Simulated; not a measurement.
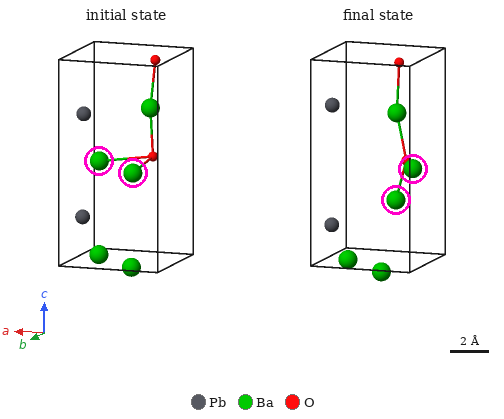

The two relaxed end points of a path for a defect cell of composition Ba₅Pb₂O₂ with a Ba vacancy (9 atoms in the cell). Style: ball-and-stick. Shown: the simulation cell (origin moved), from a free direction. The atoms that move most are ringed. Bonds to atoms that aren't drawn are left out.

All numbers below come from an electronic-structure code, DFT, PAW plane waves, PBE.

The input:
```yaml
crystal:
  lattice:
    - [5.572342, 0.0, 0.0]
    - [0.0, 5.572342, 0.0]
    - [0.0, 0.0, 11.144684]
  atoms:
    - { symbol: Pb, position: [0.49589444, 0.49352282, 0.24946424] }
    - { symbol: Ba, position: [0.49573549, 0.0017914, -0.00010343] }
    - { symbol: Ba, position: [-0.00199391, 0.50249444, 0.00072604] }
    - { symbol: Ba, position: [0.00381201, -0.00552829, 0.2510226] }
    - { symbol: O, position: [-0.00465605, 0.00367054, -0.00315899] }
    - { symbol: Pb, position: [0.49871903, 0.50240804, 0.74996439] }
    - { symbol: Ba, position: [0.50603955, 0.00078959, 0.49717469] }
    - { symbol: Ba, position: [-0.00262688, 0.50065941, 0.5003409] }
    - { symbol: O, position: [-0.0042362, -0.00365922, 0.49895101] }
kpoints:
  mp_grid: { grid: [3, 3, 2] }
magnetization:
  spin_polarized: false
scf:
  occupations: { method: gaussian, width: 0.1 }
hamiltonian:
  pseudopotentials: { kind: paw }
  xc: pbe
basis:
  ecutwfc: 420
neb:
  images: 5
  relax_end_points: true
  climbing: true
  f_tol: 0.05
  max_iterations: 40
  order_check: false
  final_atoms:
    - { symbol: Pb, position: [0.49589444, 0.49352282, 0.24946424] }
    - { symbol: Ba, position: [-0.00070006, 0.00409411, -0.25031656] }
    - { symbol: Ba, position: [-0.00199391, 0.50249444, 0.00072604] }
    - { symbol: Ba, position: [0.00381201, -0.00552829, 0.2510226] }
    - { symbol: O, position: [-0.00465605, 0.00367054, -0.00315899] }
    - { symbol: Pb, position: [0.49871903, 0.50240804, 0.74996439] }
    - { symbol: Ba, position: [0.50603955, 0.00078959, 0.49717469] }
    - { symbol: Ba, position: [-0.00262688, 0.50065941, 0.5003409] }
    - { symbol: O, position: [-0.0042362, -0.00365922, 0.49895101] }
```

Command:
```bash
dft run input.yaml --threads 4 --pin off --max-ram 8192MiB --backend cpu --events-out ev --progress --plain --runs-dir out
```

**What barrier does the band find between them, and by what path?**

Forward barrier 0.42 eV, backward barrier 0.34 eV, with image 3 at the top; the reaction energy is +0.08 eV. A Ba atom travels furthest, 3.18 Å from end to end, along [−3 0 −1], on a path that bends up to 0.10 Å away from the straight line. At the highest image its nearest neighbour (O) is 2.36 Å away, against 2.52 Å at the start, and the surrounding atoms stand up to 0.21 Å off the mean of their end positions. The band converged in 7 iterations. The largest component of the band force went from 0.71 to 0.043 eV/Å. The climbing image converged on the top of the path. Its curvatures weren't checked.

Energies of the converged images:

```json
{"image": "0", "path (Å)": "0.00", "E (eV)": "0.000"}
{"image": "1", "path (Å)": "0.70", "E (eV)": "0.074"}
{"image": "2", "path (Å)": "1.41", "E (eV)": "0.283"}
{"image": "3", "path (Å)": "2.12", "E (eV)": "0.423"}
{"image": "4", "path (Å)": "2.64", "E (eV)": "0.332"}
{"image": "5", "path (Å)": "3.16", "E (eV)": "0.158"}
{"image": "6", "path (Å)": "3.68", "E (eV)": "0.081"}
```

The geometry at the top of the path:

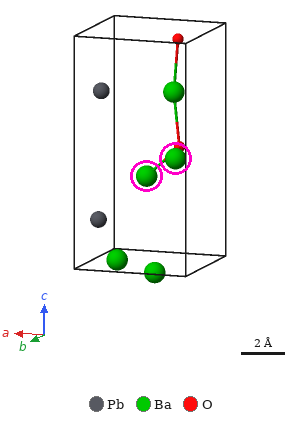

Limits of the set-up: the k-point mesh may be coarse for a cell with partly filled bands; the periodic images lie only 5.6 Å apart, so the values are limited by the cell's size.

The run behind this (9 atoms in its input) needed 3.9 min on 4 threads of Intel Xeon 6975P-C (Granite Rapids), with a peak memory of 1.7 GiB. The host was shared, and the program was a development build.
